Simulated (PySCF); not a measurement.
**Charges calculation of Ta$_{2}$C**

The run: charges calculation of Ta$_{2}$C (P-3m1, 3 atoms in the cell). Method and program: Kohn-Sham DFT of a periodic cell in Gaussian orbitals, PBE, DZVP-MOLOPT-SR/GTH-PBE, no spin polarisation (PySCF 2.14.0).

The structure derives from an entry of the Crystallography Open Database.

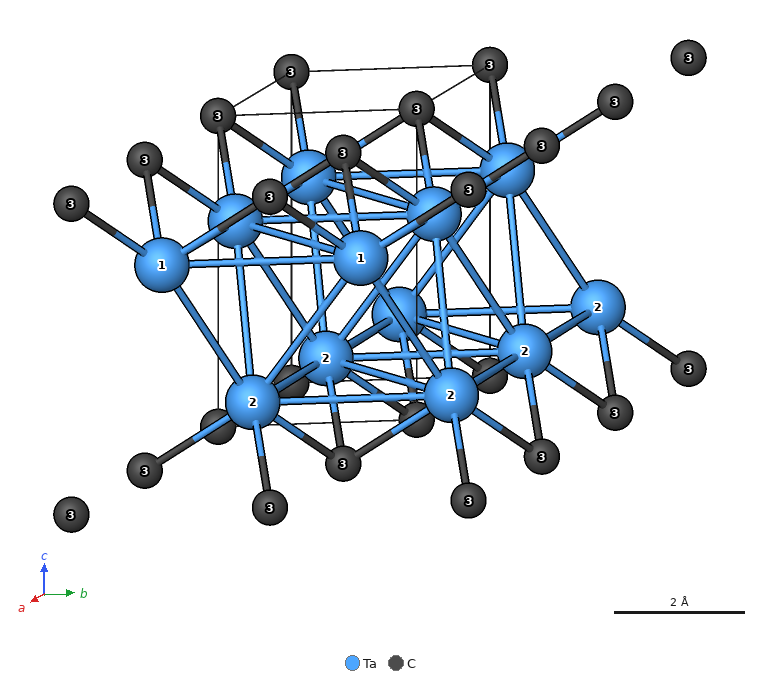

**Figure 1.** The input geometry (ball-and-stick view of the cell of the calculation, repeated 3 × 2 × 1, seen slightly off an axis; atoms are numbered from 1 in the order of the input). Near neighbours in the crystal (not all of them lie inside the picture): Ta has 3 C at 2.18 Å and 12 Ta at 3.04 to 3.11 Å; C has 6 Ta at 2.18 Å.

Summary

- outcome: converged
- space group (tolerance 0.01 Å): P-3m1 (164)
- electrons treated: 30
- free energy: −3326.2684 eV
- total energy: −3326.2653 eV
- Fermi energy: 18.489 eV
- gap on the k-point mesh: none (metallic)
- hardware: 2 threads of Intel Xeon @ 2.50GHz (Skylake/Cascade Lake), 189 GiB of memory available, shared host
- wall time: 28 min (CPU time 52 min)
- peak memory: 3 GiB

Remarks

Spin–orbit coupling is left out, which matters for Ta.

The input
```python
import json
import numpy as np
from pyscf.pbc import gto, scf, dft, df

cell = gto.Cell()
cell.a = '''
  3.1059000000    0.0000000000    0.0000000000
 -1.5529500000    2.6897883016    0.0000000000
  0.0000000000    0.0000000000    4.9464000000'''
cell.atom = '''
Ta   1.5529500002    0.8965961004    3.6998577360
Ta  -0.0000000002    1.7931922012    1.2465422640
C    0.0000000000    0.0000000000    0.0000000000'''
cell.unit = 'A'
cell.basis = {'C': 'DZVP-MOLOPT-SR-GTH-q4', 'Ta': 'DZVP-MOLOPT-SR-GTH-q13'}
cell.pseudo = {'C': 'GTH-PBE-q4', 'Ta': 'GTH-PBE-q13'}
cell.ke_cutoff = 120  # hartree
cell.exp_to_discard = 0.05
cell.precision = 1e-08
cell.space_group_symmetry = True
cell.symmorphic = False
cell.max_memory = 4900  # MB
cell.verbose = 4
cell.build()

res = {}
kpts = cell.make_kpts([5, 5, 3], space_group_symmetry=True, time_reversal_symmetry=True)
cell.space_group_symmetry = False  # the mesh holds the operations; no search on the supercells of the integral code
mf = dft.KRKS(cell, kpts, xc='pbe')
mf = mf.multigrid_numint()
mf = mf.smearing(sigma=0.00183747, method='fermi')  # hartree
mf.conv_tol = 1e-07
mf.max_cycle = 60

mf.kernel()
res.update(converged=bool(mf.converged), e_tot=mf.e_tot, nelec=cell.nelectron, nao=cell.nao, mesh=list(map(int, cell.mesh)), a=cell.lattice_vectors().tolist(), coords=cell.atom_coords().tolist(),
           mo_energy=[np.real(x).tolist() for x in mf.mo_energy], mo_occ=[np.real(x).tolist() for x in mf.mo_occ])
res.update(e_free=mf.e_free, e_zero=mf.e_zero)
res.update(kpts=kpts.kpts_scaled_ibz.tolist(), weights=kpts.weights_ibz.tolist())
res['parts'] = {k: float(np.real(v)) for k, v in mf.scf_summary.items() if np.isscalar(v)}
json.dump(res, open('results.json', 'w'))
if not mf.converged:
    raise SystemExit('SCF not converged')

print('levels (eV)')
for i, kp in enumerate(res['kpts'][:40]):
    print('k %7.4f %7.4f %7.4f  ' % tuple(kp), ' '.join('%.3f' % (x * 27.211386) for x in res['mo_energy'][i][:20]))

mf = mf.to_khf()  # unfold to the whole mesh
kpts = mf.kpts
# Mulliken populations
dm, s = np.asarray(mf.make_rdm1()), np.asarray(mf.get_ovlp())
sites = cell.aoslice_by_atom()[:, 2:]
tot = np.einsum('kij,kji->i', dm, s).real / len(kpts)
res['mulliken'] = [cell.atom_charge(i) - tot[a0:a1].sum() for i, (a0, a1) in enumerate(sites)]
print('Mulliken charges', np.round(res['mulliken'], 5))
res['meta_lowdin'] = mf.mulliken_meta()[1].tolist()
res['done'] = True
json.dump(res, open('results.json', 'w'))
```

Launched with:
```bash
OMP_NUM_THREADS=2 python -u run.py > log
```

The program's output
```
Discarded 0 diffused primitive functions, 0 contracted functions

PySCF version 2.14.0

[INPUT] verbose = 4
[INPUT] num. atoms = 3
[INPUT] num. electrons = 30
[INPUT] charge = 0
[INPUT] spin (= nelec alpha-beta = 2S) = 0
[INPUT] symmetry False subgroup None
[INPUT] Mole.unit = A
[INPUT] Symbol           X                Y                Z      unit          X                Y                Z       unit  Magmom
[INPUT]  1 Ta     1.552950000200   0.896596100400   3.699857736000 AA    2.934650185521   1.694321074109   6.991717820893 Bohr   0.0
[INPUT]  2 Ta    -0.000000000200   1.793192201200   1.246542264000 AA   -0.000000000378   3.388642148974   2.355623481655 Bohr   0.0
[INPUT]  3 C      0.000000000000   0.000000000000   0.000000000000 AA    0.000000000000   0.000000000000   0.000000000000 Bohr   0.0

nuclear repulsion = -104.297572833659
number of shells = 11
number of NR pGTOs = 237
number of NR cGTOs = 65
basis = {'C': 'DZVP-MOLOPT-SR-GTH-q4', 'Ta': 'DZVP-MOLOPT-SR-GTH-q13'}
ecp = {}
lattice vectors  a1 [5.869300370, 0.000000000, 0.000000000]
                 a2 [-2.934650185, 5.082963223, 0.000000000]
                 a3 [0.000000000, 0.000000000, 9.347341303]
dimension = 3
low_dim_ft_type = None
Cell volume = 278.863
exp_to_discard = 0.05
rcut = 31.84744199325403 (nimgs = [7 7 4])
precision = 1e-08
pseudo = {'C': 'GTH-PBE-q4', 'Ta': 'GTH-PBE-q13'}
ke_cutoff = 120
    = [31 31 49] mesh (47089 PWs)
[Cell] Point group symbol:  -3m
time reversal: False
k-points in IBZ                         weights
  0:  0.000000,  0.000000,  0.000000    1/75
  1:  0.000000,  0.000000,  0.666667    2/75
  2:  0.600000,  0.400000,  0.000000    6/75
  3:  0.600000,  0.400000,  0.333333    6/75
  4:  0.600000,  0.400000,  0.666667    6/75
  5:  0.800000,  0.200000,  0.000000    6/75
  6:  0.800000,  0.200000,  0.333333    6/75
  7:  0.800000,  0.200000,  0.666667    6/75
  8:  0.800000,  0.600000,  0.000000    6/75
  9:  0.800000,  0.600000,  0.666667    12/75
 10:  0.800000,  0.800000,  0.000000    6/75
 11:  0.800000,  0.800000,  0.666667    12/75

******** <class 'pyscf.pbc.scf.smearing.SmearingKsymAdaptedKRKS'> ********
method = SmearingKsymAdaptedKRKS
initial guess = minao
damping factor = 0
level_shift factor = 0
DIIS = <class 'pyscf.scf.diis.CDIIS'>
diis_start_cycle = 1
diis_space = 8
diis_damp = 0
SCF conv_tol = 1e-07
SCF conv_tol_grad = None
SCF max_cycles = 60
direct_scf = True
direct_scf_tol = 1e-13

******** PBC SCF flags ********
N kpts (BZ) = 75
N kpts (IBZ) = 12
Exchange divergence treatment (exxdiv) = ewald
    madelung (= occupied orbital energy shift) = 0.10380144094970054
    Total energy shift due to Ewald probe charge = -1/2 * Nelec*madelung = -1.55702161425
DF object = <pyscf.pbc.df.fft.FFTDF object>
XC functionals = pbe
small_rho_cutoff = 0
Uniform grid, mesh = [31 31 49]
Set gradient conv threshold to 0.000316228
nelec by numeric integration = 30.000000000303245
init E= -123.105055148256
    sigma = 0.00183747  Optimized mu = 0.712939657982  entropy = 0.0694136520021
nelec by numeric integration = 30.00000000010262
    Total E(T) = -122.182759419664  Free energy = -122.182886965167  E0 = -122.182823192416
cycle= 1 E= -122.182759419664  delta_E= 0.922  |g|= 1.42  |ddm|= 17.6
    sigma = 0.00183747  Optimized mu = 0.655493238156  entropy = 0.0818968823537
nelec by numeric integration = 30.00000000010563
    Total E(T) = -122.160400625425  Free energy = -122.160551108489  E0 = -122.160475866957
cycle= 2 E= -122.160400625425  delta_E= 0.0224  |g|= 1.86  |ddm|= 11.1
    sigma = 0.00183747  Optimized mu = 0.678346601992  entropy = 0.0691382104878
nelec by numeric integration = 30.00000000010677
    Total E(T) = -122.201863826675  Free energy = -122.201990866063  E0 = -122.201927346369
cycle= 3 E= -122.201863826675  delta_E= -0.0415  |g|= 1.43  |ddm|=  4.3
    sigma = 0.00183747  Optimized mu = 0.680420604329  entropy = 0.0617265688
nelec by numeric integration = 30.000000000103658
    Total E(T) = -122.237267498101  Free energy = -122.237380918819  E0 = -122.23732420846
cycle= 4 E= -122.237267498101  delta_E= -0.0354  |g|= 0.163  |ddm|= 1.94
    sigma = 0.00183747  Optimized mu = 0.679698417257  entropy = 0.0615938619394
nelec by numeric integration = 30.000000000105533
    Total E(T) = -122.237992743192  Free energy = -122.238105920066  E0 = -122.238049331629
cycle= 5 E= -122.237992743192  delta_E= -0.000725  |g|= 0.0131  |ddm|= 0.365
    sigma = 0.00183747  Optimized mu = 0.679452810728  entropy = 0.0616669548505
nelec by numeric integration = 30.000000000105516
    Total E(T) = -122.237995809225  Free energy = -122.238109120405  E0 = -122.238052464815
cycle= 6 E= -122.237995809225  delta_E= -3.07e-06  |g|= 0.000494  |ddm|= 0.0321
    sigma = 0.00183747  Optimized mu = 0.679458826109  entropy = 0.0616326235195
nelec by numeric integration = 30.000000000105505
    Total E(T) = -122.237995880494  Free energy = -122.238109128591  E0 = -122.238052504543
cycle= 7 E= -122.237995880494  delta_E= -7.13e-08  |g|= 0.000129  |ddm|= 0.0027
    sigma = 0.00183747  Optimized mu = 0.6794592664  entropy = 0.061644431638
```

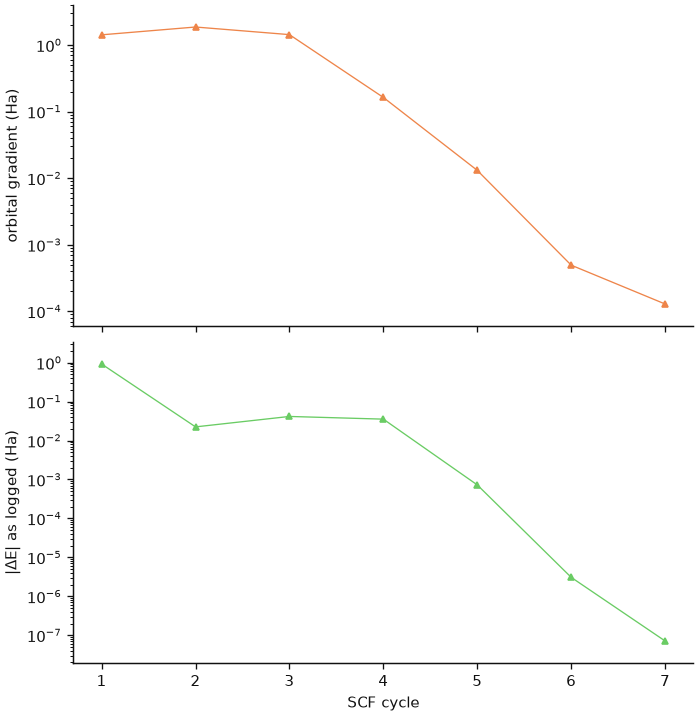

**Figure 2.** Convergence of the self-consistent field: orbital gradient and size of the energy change against the SCF cycle. The residual falls almost steadily, with no more than small rises.

```
nelec by numeric integration = 30.0000000001055
    Total E(T) = -122.23799585672  Free energy = -122.238109126514  E0 = -122.238052491617
Extra cycle  E= -122.23799585672  delta_E= 2.38e-08  |g|= 0.00038  |ddm|= 0.000889
converged SCF energy = -122.23799585672
levels (eV)
k  0.0000  0.0000  0.0000   -49.330 -49.262 -16.561 -15.887 -15.887 -15.776 -15.776 -15.697 5.458 11.629 14.825 14.825 15.413 18.485 19.014 19.014 19.634 19.634 20.873 20.873
k  0.0000  0.0000  0.6667   -49.313 -49.279 -16.358 -15.921 -15.860 -15.860 -15.804 -15.804 5.810 11.038 14.651 14.651 16.075 17.516 18.394 18.394 20.737 20.737 21.879 21.879
k  0.6000  0.4000  0.0000   -49.278 -49.248 -16.434 -16.285 -16.232 -16.058 -15.861 -15.849 7.061 11.808 13.994 14.523 14.987 16.591 17.960 21.108 21.567 22.590 22.841 23.403
k  0.6000  0.4000  0.3333   -49.270 -49.255 -16.482 -16.425 -16.040 -16.010 -15.899 -15.859 7.062 11.659 13.873 14.707 15.539 16.993 17.834 20.739 20.771 22.153 22.278 22.741
k  0.6000  0.4000  0.6667   -49.270 -49.256 -16.515 -16.391 -16.026 -16.005 -15.904 -15.873 6.955 12.117 13.903 14.829 15.685 16.321 17.718 19.977 20.153 22.204 22.823 23.234
k  0.8000  0.2000  0.0000   -49.311 -49.255 -16.461 -16.096 -15.977 -15.957 -15.801 -15.739 6.124 12.560 13.044 14.843 15.974 17.064 18.102 19.313 19.762 20.098 21.841 22.338
k  0.8000  0.2000  0.3333   -49.297 -49.269 -16.340 -16.115 -16.000 -15.923 -15.835 -15.827 6.329 11.910 13.555 14.685 16.265 16.728 17.721 19.515 20.200 20.937 21.852 22.205
k  0.8000  0.2000  0.6667   -49.297 -49.269 -16.354 -16.089 -16.004 -15.913 -15.845 -15.835 6.284 12.132 13.582 14.918 15.745 17.121 17.595 18.923 20.276 20.308 21.934 22.469
k  0.8000  0.6000  0.0000   -49.264 -49.250 -16.435 -16.270 -16.172 -16.122 -15.994 -15.947 7.269 12.388 13.782 14.369 15.591 16.526 17.269 21.026 21.494 22.492 22.837 23.289
k  0.8000  0.6000  0.6667   -49.260 -49.253 -16.467 -16.396 -16.200 -16.083 -15.928 -15.856 7.272 12.255 13.533 14.209 16.353 17.008 17.535 19.455 21.525 22.053 22.667 23.615
k  0.8000  0.8000  0.0000   -49.285 -49.249 -16.319 -16.259 -16.248 -16.025 -15.919 -15.826 6.906 12.313 13.858 14.266 15.830 16.117 17.400 20.224 20.661 22.215 22.544 23.699
k  0.8000  0.8000  0.6667   -49.276 -49.258 -16.402 -16.321 -16.062 -16.042 -15.940 -15.827 6.913 12.677 13.402 14.068 16.386 16.592 17.558 18.896 20.705 21.435 22.799 23.504
Mulliken charges [ 0.13289  0.13289 -0.26577]
 ** Mulliken pop on meta-lowdin orthogonal AOs **
 ** Mulliken pop  **
pop of  0 Ta 5s           1.99995
pop of  0 Ta 6s           0.80999
pop of  0 Ta 7s           0.00731
pop of  0 Ta 5px          1.99974
pop of  0 Ta 5py          1.99974
pop of  0 Ta 5pz          1.99970
pop of  0 Ta 6px          0.01903
pop of  0 Ta 6py          0.01903
pop of  0 Ta 6pz          0.02001
pop of  0 Ta 5dxy         0.74910
pop of  0 Ta 5dyz         0.75916
pop of  0 Ta 5dz^2        0.77590
pop of  0 Ta 5dxz         0.75916
pop of  0 Ta 5dx2-y2      0.74910
pop of  0 Ta 6dxy         0.00931
pop of  0 Ta 6dyz         0.00895
pop of  0 Ta 6dz^2        0.01016
pop of  0 Ta 6dxz         0.00895
pop of  0 Ta 6dx2-y2      0.00931
pop of  0 Ta 5f-3         0.00216
pop of  0 Ta 5f-2         0.00194
pop of  0 Ta 5f-1         0.00151
pop of  0 Ta 5f+0         0.00250
pop of  0 Ta 5f+1         0.00151
pop of  0 Ta 5f+2         0.00194
pop of  0 Ta 5f+3         0.00100
pop of  1 Ta 5s           1.99995
pop of  1 Ta 6s           0.80999
pop of  1 Ta 7s           0.00731
pop of  1 Ta 5px          1.99974
pop of  1 Ta 5py          1.99974
pop of  1 Ta 5pz          1.99970
pop of  1 Ta 6px          0.01903
pop of  1 Ta 6py          0.01903
pop of  1 Ta 6pz          0.02001
pop of  1 Ta 5dxy         0.74910
pop of  1 Ta 5dyz         0.75916
pop of  1 Ta 5dz^2        0.77590
pop of  1 Ta 5dxz         0.75916
pop of  1 Ta 5dx2-y2      0.74910
pop of  1 Ta 6dxy         0.00931
pop of  1 Ta 6dyz         0.00895
pop of  1 Ta 6dz^2        0.01016
pop of  1 Ta 6dxz         0.00895
pop of  1 Ta 6dx2-y2      0.00931
pop of  1 Ta 5f-3         0.00216
pop of  1 Ta 5f-2         0.00194
pop of  1 Ta 5f-1         0.00151
pop of  1 Ta 5f+0         0.00250
pop of  1 Ta 5f+1         0.00151
pop of  1 Ta 5f+2         0.00194
pop of  1 Ta 5f+3         0.00100
pop of  2 C 2s            1.23757
pop of  2 C 3s            0.00086
pop of  2 C 2px           1.07731
pop of  2 C 2py           1.07731
pop of  2 C 2pz           1.08883
pop of  2 C 3px           0.01080
pop of  2 C 3py           0.01080
pop of  2 C 3pz           0.01019
pop of  2 C 3dxy          0.00712
pop of  2 C 3dyz          0.00473
pop of  2 C 3dz^2         0.01032
pop of  2 C 3dxz          0.00473
pop of  2 C 3dx2-y2       0.00712
 ** Mulliken atomic charges  **
charge of    0Ta =      0.27384
charge of    1Ta =      0.27384
charge of    2C =     -0.54769
```
